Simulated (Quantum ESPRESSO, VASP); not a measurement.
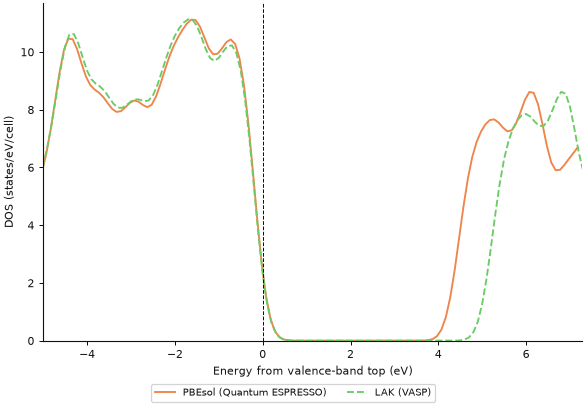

Total densities of states of HfO₂, space group Pca2_1, 12 atoms in the cell (a = 5.22 Å, b = 5.00 Å, c = 5.03 Å, α = 90.00°, β = 90.00°, γ = 90.00°), by two methods on the same cell. The DOS curves are built from the levels of the k mesh with Gaussians 0.55 eV wide, which also blur the band edges; ripples of that width can come from the mesh. Each is counted from its own valence-band top.

How do the methods compare?

PBEsol (Quantum ESPRESSO) gives a gap of 4.39 eV and LAK (VASP) gives a gap of 5.15 eV.

Settings. PBEsol (Quantum ESPRESSO): GBRV 1.5 PBEsol, no spin polarisation, no spin-orbit coupling, 5×6×5 k mesh, 612 eV cutoff, Fermi-Dirac smearing of 0.05 eV (Quantum ESPRESSO 7.5). LAK (VASP): VASP PAW PBE potentials, release 64 (Hf_pv, O), no spin polarisation, no spin-orbit coupling, 5×6×5 k mesh, 520 eV cutoff, Fermi-Dirac smearing of 0.05 eV (VASP 6.6.1).

Gaps are the smallest over all k points computed. The two runs differ in program as well. The cell is at −0 GPa in PBEsol (Quantum ESPRESSO) and 6 GPa in LAK (VASP). Spin-orbit coupling is left out, which matters for Hf. The usual form of HfO2 is monoclinic. LDA, GGA and most meta-GGA functionals understate gaps. LAK (VASP): the PAW data sets were made with another functional.

Wall times: PBEsol band structure in Quantum ESPRESSO, 5.8 min on 2 MPI ranks of Arm Neoverse V1. The times give a sense of scale, and aren't a controlled comparison. The hosts were shared with other jobs.
